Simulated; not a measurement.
**Sn₉H₃CO: single-point calculation (part 2 of 2)**

Continued. System: Sn₉H₃CO (slab, 28 atoms in the cell). Method: DFT PBE+D3(BJ), scalar-relativistic, plane waves, PAW, no spin polarisation; cutoff 420 eV, 2×3×1 k-mesh, Gaussian smearing of 0.1 eV. The structure derives from an entry of the Crystallography Open Database. It belongs to a series of runs on one base structure; here: the whole at its places in the relaxed adsorbed structure.

Output, continued:
```
  k-point 0: bands = ["-21.0982", "-20.4388", "-20.3867", "-20.3583", "-20.3524", "-20.3444", "-20.3386", "-20.3348", "-20.3312", "-20.3282", "-20.3248", "-20.3204", "-20.3198", "-20.3127", "-20.3075", "-20.3043", "-20.2991", "-20.2974", "-20.2954", "-20.2943", "-20.2900", "-20.2887", "-20.2839", "-20.2823", "-20.2814", "-20.2786", "-20.2756", "-20.2736", "-20.2726", "-20.2720", "-20.2691", "-20.2666", "-20.2628", "-20.2613", "-20.2588", "-20.2577", "-20.2564", "-20.2451", "-20.2438", "-20.2338",
      "-20.2315", "-20.2299", "-20.2282", "-20.2251", "-20.2228", "-20.2178", "-20.2126", "-20.2113", "-20.2068", "-20.2045", "-20.2034", "-20.1992", "-20.1939", "-20.1915", "-20.1841", "-20.1813", "-20.1792", "-20.1781", "-20.1752", "-20.1743", "-20.1734", "-20.1710", "-20.1709", "-20.1658", "-20.1591", "-20.1548", "-20.1497", "-20.1476", "-20.1446", "-20.1194", "-20.0940", "-20.0901", "-20.0875", "-20.0848", "-20.0834", "-20.0776", "-20.0724", "-20.0708", "-20.0689", "-20.0648",
      "-20.0610", "-20.0519", "-20.0501", "-20.0478", "-20.0468", "-20.0457", "-20.0432", "-20.0414", "-20.0395", "-20.0341", "-20.0299", "-20.0247", "-13.4938", "-10.4419", "-9.9808", "-8.5322", "-8.2343", "-7.8504", "-7.8125", "-7.3449", "-6.6577", "-6.4385", "-6.4306", "-6.3936", "-6.3732", "-6.1296", "-6.0593", "-5.6591", "-5.5917", "-5.1058", "-5.0719", "-5.0088", "-4.4905", "-4.2249", "-4.1950", "-3.5691", "-3.5033", "-3.4884", "-3.3996", "-3.1166",
      "-2.1755", "-1.9073", "-1.8957", "-1.8369", "-1.6825", "-1.4281", "-1.1440", "-0.9565", "-0.9448", "-0.9026", "-0.8929", "-0.2117", "-0.1694", "0.2293", "0.2532", "0.6527", "0.6740", "0.6790", "0.7313", "1.3049", "1.8884", "1.8948", "2.0624", "2.0960", "2.1255", "2.4074", "2.4255", "2.4617", "3.1494", "3.2391", "3.4431", "3.4770", "3.6020", "3.6149", "3.9399", "4.2270", "4.3111", "4.3650", "4.4876", "4.9583",
      "5.0233", "5.0264", "5.0983", "5.3552", "5.4050", "5.5618", "5.6509"]
  k-point 1: bands = ["-21.0977", "-20.4391", "-20.3723", "-20.3532", "-20.3484", "-20.3412", "-20.3382", "-20.3345", "-20.3257", "-20.3195", "-20.3162", "-20.3124", "-20.3085", "-20.3067", "-20.3015", "-20.2999", "-20.2974", "-20.2953", "-20.2932", "-20.2868", "-20.2855", "-20.2827", "-20.2815", "-20.2789", "-20.2776", "-20.2751", "-20.2707", "-20.2681", "-20.2658", "-20.2624", "-20.2582", "-20.2567", "-20.2528", "-20.2506", "-20.2496", "-20.2466", "-20.2436", "-20.2428", "-20.2396", "-20.2356",
      "-20.2329", "-20.2313", "-20.2291", "-20.2272", "-20.2258", "-20.2241", "-20.2225", "-20.2184", "-20.2163", "-20.2134", "-20.2107", "-20.2069", "-20.2046", "-20.2026", "-20.1994", "-20.1963", "-20.1905", "-20.1856", "-20.1800", "-20.1792", "-20.1769", "-20.1747", "-20.1719", "-20.1713", "-20.1686", "-20.1531", "-20.1445", "-20.1282", "-20.1194", "-20.1044", "-20.0999", "-20.0938", "-20.0921", "-20.0896", "-20.0873", "-20.0846", "-20.0801", "-20.0743", "-20.0711", "-20.0669",
      "-20.0660", "-20.0644", "-20.0622", "-20.0610", "-20.0553", "-20.0494", "-20.0472", "-20.0448", "-20.0426", "-20.0391", "-20.0363", "-20.0344", "-13.4961", "-10.4374", "-9.4959", "-8.3369", "-8.2825", "-8.0472", "-7.9847", "-7.8311", "-7.3447", "-6.8612", "-6.6615", "-6.5858", "-6.4271", "-6.3869", "-5.7262", "-5.5860", "-5.1143", "-5.0073", "-4.5892", "-4.5681", "-4.5177", "-4.2649", "-4.1957", "-4.0647", "-3.5861", "-3.4784", "-3.3911", "-2.0111",
      "-1.8391", "-1.7448", "-1.5459", "-1.4770", "-1.4505", "-1.4339", "-1.1741", "-0.9564", "-0.8997", "-0.6353", "-0.4552", "-0.1979", "0.2408", "0.2743", "0.3938", "0.6098", "0.6684", "0.7121", "0.8844", "0.9398", "1.4767", "1.5960", "1.8952", "1.8994", "2.0977", "2.4142", "2.6032", "2.7593", "2.8249", "3.0638", "3.2012", "3.4702", "3.5702", "3.6109", "3.7933", "3.8905", "4.1447", "4.2977", "4.3752", "4.4398",
      "4.7529", "4.9213", "5.0166", "5.1455", "5.2282", "5.3348", "5.3514"]
  k-point 2: bands = ["-21.0982", "-20.4390", "-20.3691", "-20.3669", "-20.3440", "-20.3391", "-20.3346", "-20.3338", "-20.3231", "-20.3215", "-20.3170", "-20.3131", "-20.3103", "-20.3088", "-20.3048", "-20.3039", "-20.2991", "-20.2984", "-20.2953", "-20.2918", "-20.2901", "-20.2874", "-20.2851", "-20.2838", "-20.2834", "-20.2797", "-20.2777", "-20.2755", "-20.2744", "-20.2740", "-20.2706", "-20.2698", "-20.2610", "-20.2569", "-20.2562", "-20.2543", "-20.2540", "-20.2518", "-20.2505", "-20.2477",
      "-20.2422", "-20.2380", "-20.2368", "-20.2313", "-20.2279", "-20.2260", "-20.2249", "-20.2216", "-20.2179", "-20.2155", "-20.2145", "-20.2122", "-20.1912", "-20.1904", "-20.1894", "-20.1866", "-20.1789", "-20.1752", "-20.1748", "-20.1725", "-20.1690", "-20.1667", "-20.1566", "-20.1503", "-20.1490", "-20.1452", "-20.1429", "-20.1397", "-20.1316", "-20.1252", "-20.1194", "-20.1112", "-20.0863", "-20.0836", "-20.0824", "-20.0791", "-20.0754", "-20.0742", "-20.0669", "-20.0652",
      "-20.0606", "-20.0561", "-20.0539", "-20.0514", "-20.0481", "-20.0441", "-20.0437", "-20.0395", "-20.0384", "-20.0277", "-20.0081", "-20.0039", "-13.4938", "-10.4416", "-9.4496", "-9.4373", "-8.3057", "-7.9628", "-7.9256", "-7.3402", "-6.6612", "-6.6013", "-6.5847", "-5.7570", "-5.6230", "-5.6071", "-5.5769", "-5.5436", "-5.3377", "-5.3013", "-5.0864", "-5.0644", "-4.9842", "-4.0190", "-3.9839", "-3.8328", "-3.8087", "-3.5319", "-3.4089", "-2.9953",
      "-2.9792", "-2.1519", "-2.1353", "-1.9746", "-1.7329", "-1.5589", "-1.4292", "-1.3805", "-1.2943", "-1.1691", "-1.1235", "-1.0186", "-0.9798", "0.2220", "0.2425", "1.0175", "1.0378", "1.6657", "1.7998", "1.9852", "1.9971", "2.5527", "2.5760", "2.5836", "2.6102", "2.6506", "2.6825", "3.0366", "3.0424", "3.5333", "3.5948", "3.6693", "3.7077", "4.1970", "4.4557", "4.4875", "4.4894", "4.7626", "4.7987", "4.8108",
      "4.8529", "4.9629", "5.0845", "5.2064", "5.2297", "5.2923", "5.3186"]
  k-point 3: bands = ["-21.0977", "-20.4390", "-20.3444", "-20.3418", "-20.3390", "-20.3245", "-20.3196", "-20.3169", "-20.3148", "-20.3125", "-20.3103", "-20.3082", "-20.3068", "-20.3049", "-20.3029", "-20.3008", "-20.2971", "-20.2958", "-20.2942", "-20.2932", "-20.2902", "-20.2879", "-20.2861", "-20.2844", "-20.2822", "-20.2808", "-20.2797", "-20.2768", "-20.2748", "-20.2708", "-20.2674", "-20.2657", "-20.2640", "-20.2624", "-20.2564", "-20.2543", "-20.2519", "-20.2511", "-20.2493", "-20.2461",
      "-20.2442", "-20.2390", "-20.2341", "-20.2328", "-20.2297", "-20.2284", "-20.2268", "-20.2244", "-20.2217", "-20.2171", "-20.2140", "-20.2133", "-20.1987", "-20.1960", "-20.1947", "-20.1919", "-20.1758", "-20.1736", "-20.1694", "-20.1651", "-20.1635", "-20.1612", "-20.1588", "-20.1567", "-20.1551", "-20.1523", "-20.1482", "-20.1469", "-20.1412", "-20.1238", "-20.1216", "-20.1131", "-20.0859", "-20.0835", "-20.0818", "-20.0805", "-20.0788", "-20.0745", "-20.0728", "-20.0705",
      "-20.0700", "-20.0615", "-20.0597", "-20.0573", "-20.0557", "-20.0538", "-20.0512", "-20.0490", "-20.0441", "-20.0339", "-20.0122", "-20.0073", "-13.4960", "-10.4374", "-9.4437", "-8.4849", "-8.4762", "-8.2791", "-7.9436", "-7.3492", "-7.0237", "-7.0067", "-6.6276", "-6.5953", "-6.1835", "-6.1716", "-5.7254", "-5.5462", "-5.3335", "-5.0341", "-4.8810", "-4.8592", "-4.7836", "-4.7649", "-4.0067", "-3.5537", "-3.4836", "-3.4407", "-3.3845", "-2.1563",
      "-2.1029", "-2.0451", "-1.8724", "-1.7294", "-1.4727", "-1.3367", "-1.1906", "-1.1775", "-0.6600", "-0.5822", "-0.0527", "-0.0328", "0.2309", "0.6141", "0.6191", "0.8281", "0.8419", "1.0346", "1.5722", "1.5786", "1.7361", "1.9929", "2.0688", "2.0973", "2.2748", "2.2963", "2.5799", "2.6095", "2.6553", "2.7491", "2.7970", "3.5009", "3.5087", "3.5569", "3.5794", "3.6085", "3.6939", "4.2930", "4.3425", "4.4266",
      "4.7285", "4.7429", "4.8104", "4.8301", "4.9683", "5.0650", "5.2176"]
```

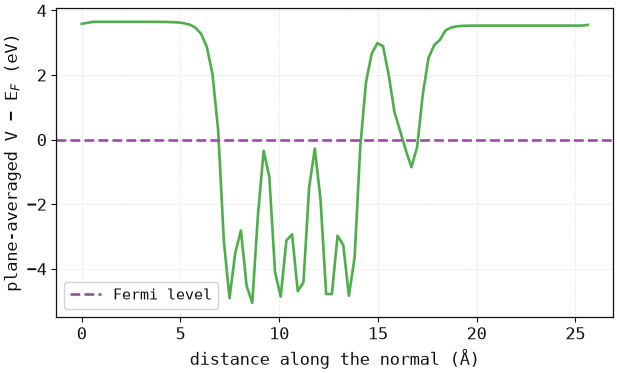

*Plane average of the electrostatic potential energy of an electron across the cell, from the Fermi level.*

The vacuum level lies 3.53 eV above the Fermi level on the upper side and 3.65 eV on the lower.

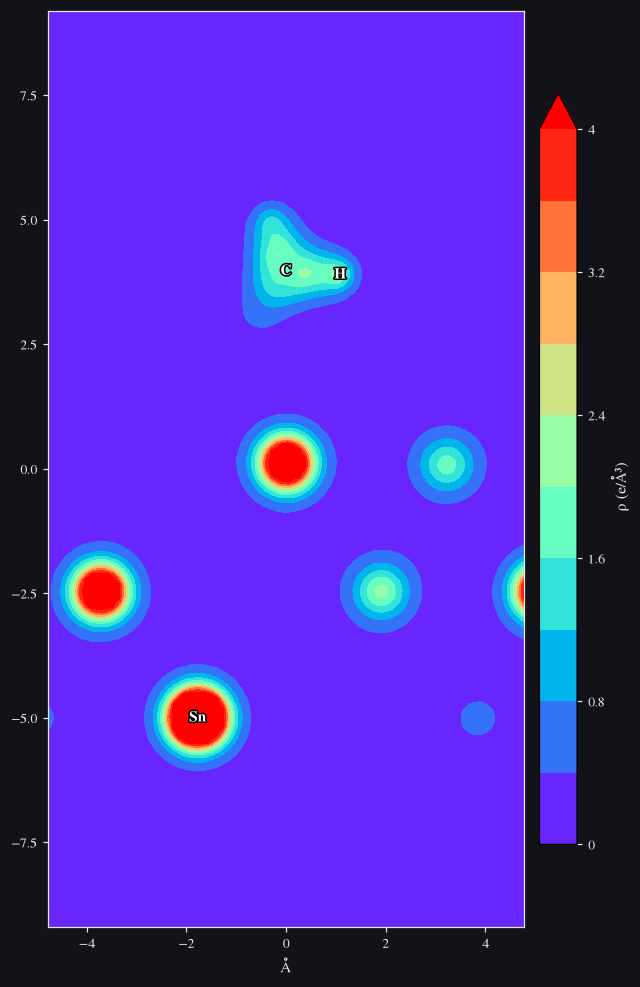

*Valence electron density on the (11̄0) plane of the calculation cell, a cut from vacuum to vacuum.*

Atoms in the plane: Sn, C and H. C–H (1.10 Å): ρ at the midpoint is about 2 e/Å³. The density dies away to nearly zero in the vacuum. The plotted fields are those of the smooth pseudo-waves, so they aren't physical inside the PAW spheres.

Summary:

```json
{"quantity": "outcome", "value": "converged"}
{"quantity": "electrons treated", "value": "278"}
{"quantity": "free energy", "value": "−110169.6627 eV"}
{"quantity": "work function, top face", "value": "3.53 eV"}
{"quantity": "work function, bottom face", "value": "3.65 eV"}
{"quantity": "Fermi energy", "value": "1.457 eV"}
{"quantity": "gap on the k-point mesh", "value": "none (metallic)"}
{"quantity": "work function (upper face)", "value": "3.53 eV"}
{"quantity": "largest force (length of the vector)", "value": "0.062 eV/Å"}
{"quantity": "hardware", "value": "4 threads of Arm Neoverse V1, 24 GiB of memory available, shared host"}
{"quantity": "wall time", "value": "46 s (CPU time 2.3 min)"}
{"quantity": "peak memory", "value": "3.8 GiB"}
```
